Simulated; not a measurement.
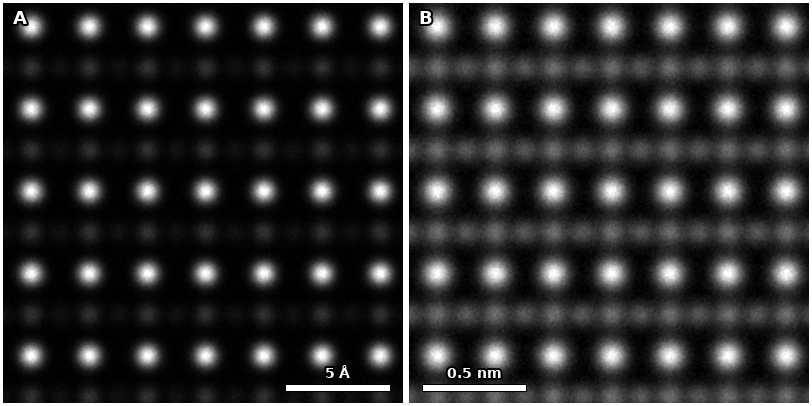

Two simulated images of the same area of BaTiO$_{3}$ (Pm-3m, No. 221) along [110], with a probe of 0.84 Å. One is incoherent Z contrast (Z^1.8 per atom), the other the projected potential of neutral atoms blurred by the probe (iDPC-like, thin sample). Brightness is counted from the darkest point of the image. Shot noise was added. Model: a calculation's input that goes back to an entry of the Crystallography Open Database (an earlier step may have relaxed or displaced it).

> Which panel is which, and how can one tell?

A is the Z-contrast image and B the potential image. The columns of 2 O per repeat reach about 6 % of the brightest peak (1 Ba + 1 O) in A but about 32 % in B, mainly since the potential grows much more slowly with atomic number. The O columns show clearly in B alone.

Timing: the calculation behind this (5 atoms in its input) needed 54 s on 2 threads (processor not recorded). The program was a development build.
